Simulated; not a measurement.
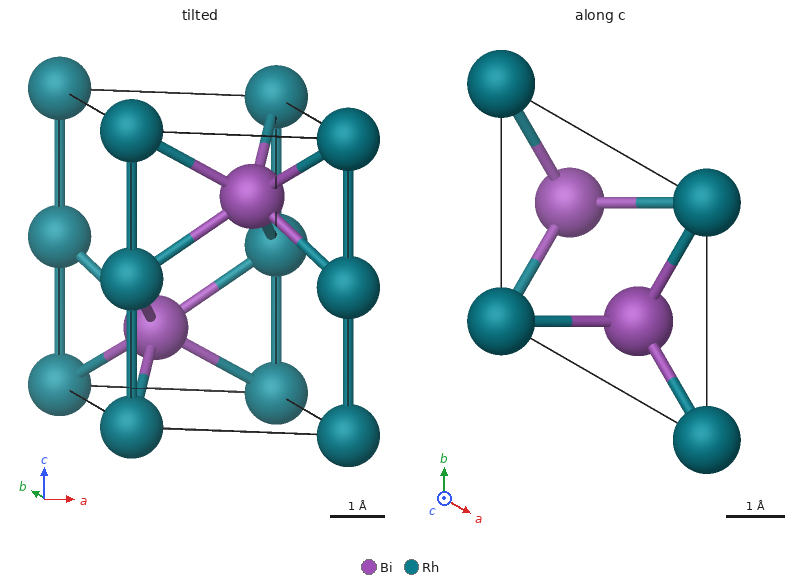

Ball-and-stick drawing of the structure, looking slightly off an axis and along the c axis. The lines enclose the conventional unit cell; boundary atoms appear with their images. Cell: a = 4.11 Å, b = 4.11 Å, c = 5.64 Å, α = 90.00°, β = 90.00°, γ = 120.00°.

The initial geometry was a structure as deposited in the Crystallography Open Database. Earlier steps of the study, as a rule a relaxation of our own, may have changed the cell and positions, so they can lie some per cent off the listed ones. It went into a calculation with the program.

In words:

Answer. The solid is BiRh. The structure has P6_3/mmc (No. 194) symmetry and a primitive hexagonal lattice. The structure is of the kind named nickel arsenide (NiAs) type. Cell content 2 Bi, 2 Rh; Z = 2. Bi is coordinated by six Rh at about 2.8 Å. The Rh atoms are each bonded to six Bi and two Rh in a distorted cubic arrangement (about 2.8 Å to Bi, 2.8 Å to Rh). The bonds build a three-dimensional framework.

Run with DFT PBEsol, scalar-relativistic, plane waves, PAW and these settings: a cutoff energy of 420 eV, a 12×12×8 mesh of k-points, Gaussian smearing of 0.1 eV, no spin polarisation.

What does the calculation say: metal or gapped?

Answer. No gap: in this calculation bands cross the Fermi level.

What net charge does each kind of atom have (Bader)?

Answer. Bi +0.50 e; Rh -0.50 e.

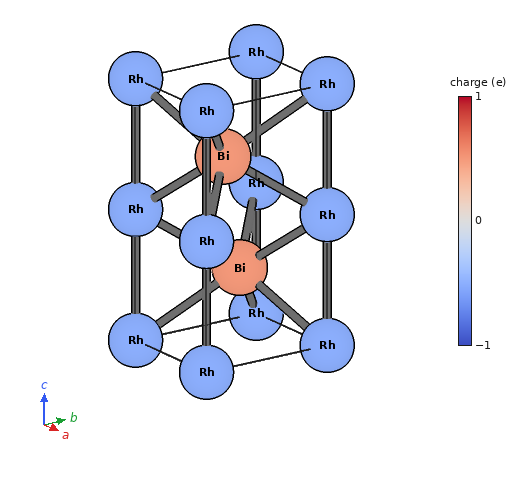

The atoms coloured by those charges. The run's cell of 4 atoms is drawn.

Are forces and stress small enough to call this relaxed?

Answer. Yes. All forces vanish to within 0.01 eV/Å. The pressure is 0.0 GPa, close to zero.

Cost: a run of the PBEsol single point behind this (4 atoms in its input) took 79 s of wall time on one thread of Arm Neoverse V1, with a peak memory of 0.72 GiB. The command was `dft run input.yaml --threads 1 --pin off --max-ram 2560MiB --backend cpu --events-out ev --progress --plain --runs-dir out`. The host was shared, and the program was a development build.
